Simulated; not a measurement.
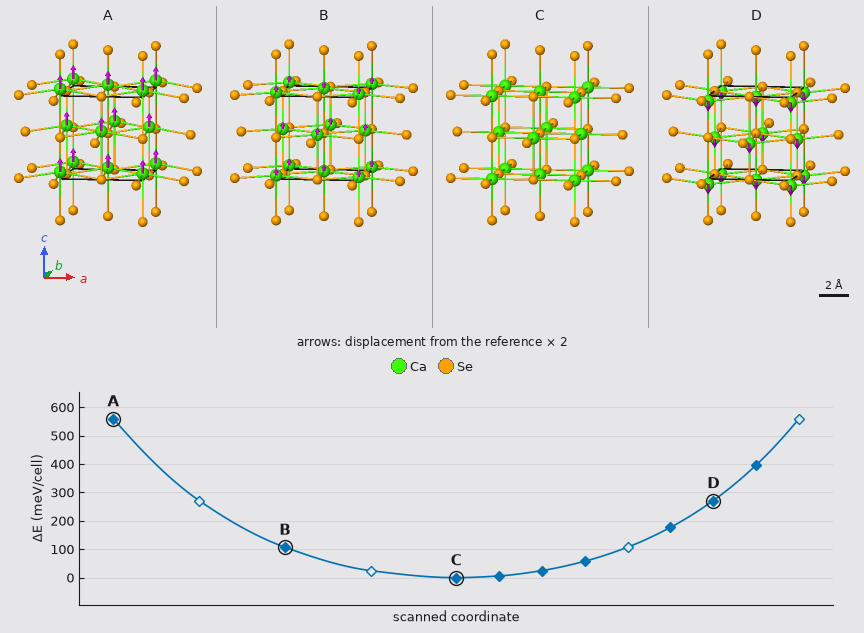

A scan of a crystal of CaSe (Fm-3m) along one coordinate. Hollow markers are points alike by symmetry, not computed again. The picture is a ball-and-stick view of the conventional cell (4 times the calculation's cell), seen along the b axis, with a slight tilt. Purple arrows: displacements from the reference. Lengths and directions refer to the drawn axes.

All numbers below come from DFT PBE, scalar-relativistic, plane waves, PAW. Settings: plane-wave cutoff 420 eV; k-point mesh 8 × 8 × 8; occupations gaussian; smearing width 0.05 eV; no spin polarisation. Energies (free energies at the smearing named) are counted from the cell as listed in its source, which wasn't relaxed.

Question: What is being scanned?

Answer: The whole Ca sublattice is shifted rigidly, towards the nearest copy of atom 2 (Se) at 2.956 Å, all else fixed. In the frames the displacement is −0.50 Å (A), −0.25 Å (B), 0.00 Å (C), 0.375 Å (D). Of the computed points the lowest is at the displacement 0.00 Å, 0 meV/cell. A fit over the points gives a curvature at zero of about 3.2 eV/Å² per cell. The well is symmetric. At the highest point the shortest interatomic distance is 2.46 Å, against 2.96 Å in the reference. The distortion takes the space group from Fm-3m to I4mm.

Cost: 9 of the runs behind this (PBE single point; inputs of 2 atoms) took 2.6 to 7.6 s of wall time each (median 7.5 s), on one thread (processor not recorded). The program was a development build.
